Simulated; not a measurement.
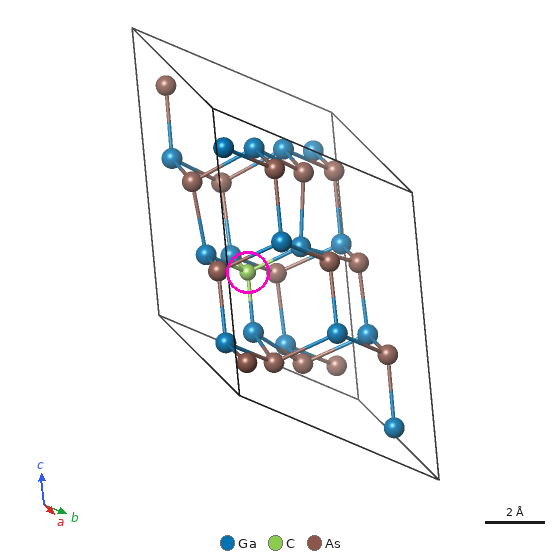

Structure drawing (ball-and-stick), viewed slightly off an axis. Lines trace the edges of the supercell. The host is GaAs, in a cell of 32 sites, and the cell carries a charge of -1. A ring marks the defect's site.

Name the defect and give its surroundings.

Answer. Carbon on an arsenic site (a substitutional impurity). It is bonded to four Ga in a tetrahedral arrangement at about 2.0 Å.

The atoms were relaxed in the host's cell with the program, DFT PBEsol, scalar-relativistic, plane waves, PAW.

Cost: the PBEsol relaxation behind this took 3.5 min of wall time on 4 threads of Intel Xeon 6975P-C (Granite Rapids). Shared machine; development build.
